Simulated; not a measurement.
System: Ti (space group P6_3/mmc).

How it was computed, with an electronic-structure code: plane-wave DFT, no spin polarisation; energies at scaled volumes of the given cell, shape and fractions fixed, counted from the fit's minimum, third-order Birch-Murnaghan fit. All runs: no spin polarisation.

```json
{"setting": "k mesh", "value": "10×10×6"}
{"setting": "occupations", "value": "Fermi–Dirac"}
{"setting": "smearing width", "value": "0.05 eV"}
{"setting": "potentials", "value": "built-in PAW"}
```

Settings that differ: PBE: density cutoff 1680 eV, wave cutoff 420 eV; r2SCAN: density cutoff 2000 eV, wave cutoff 500 eV.

What does the calculation give for the energy against volume, with one curve for each functional? The cases: PBE; r2SCAN.

The fitted equilibrium volumes, smallest first, are r2SCAN 17.316, PBE 17.400 Å³/atom. The fitted bulk moduli, smallest first, are PBE 111.2, r2SCAN 117.7 GPa.

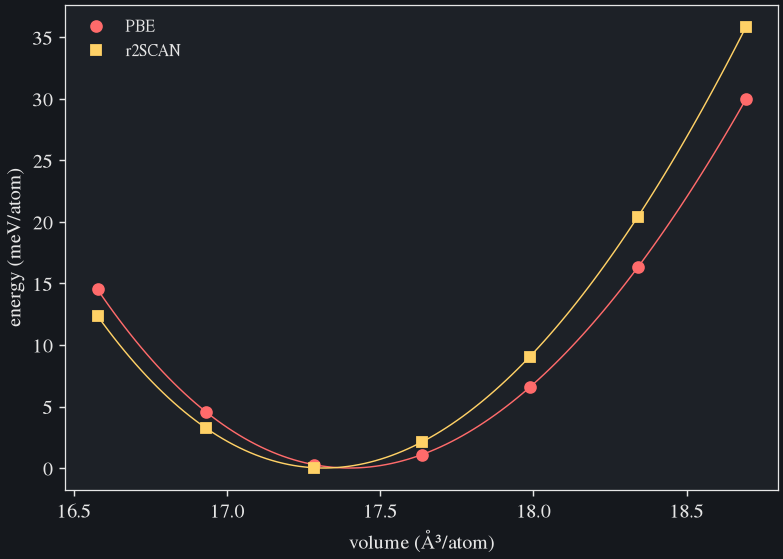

Caveats: the atomic fractions, and in a volume scan the shape, are frozen while scaling, which makes layered, chain and framework solids too stiff.

Wall-clock times with 2 atoms in the input: PBE single point (7 runs), 0.49 to 0.71 s each; r2SCAN single point (7 runs), 1.1 to 1.5 s each; PBE equation of state, 4 s; r2SCAN equation of state, 9 s. They ran on 2 threads of Intel Xeon 6975P-C (Granite Rapids). Each time covers all that its run computed. The hosts were shared, and the program was a development build.
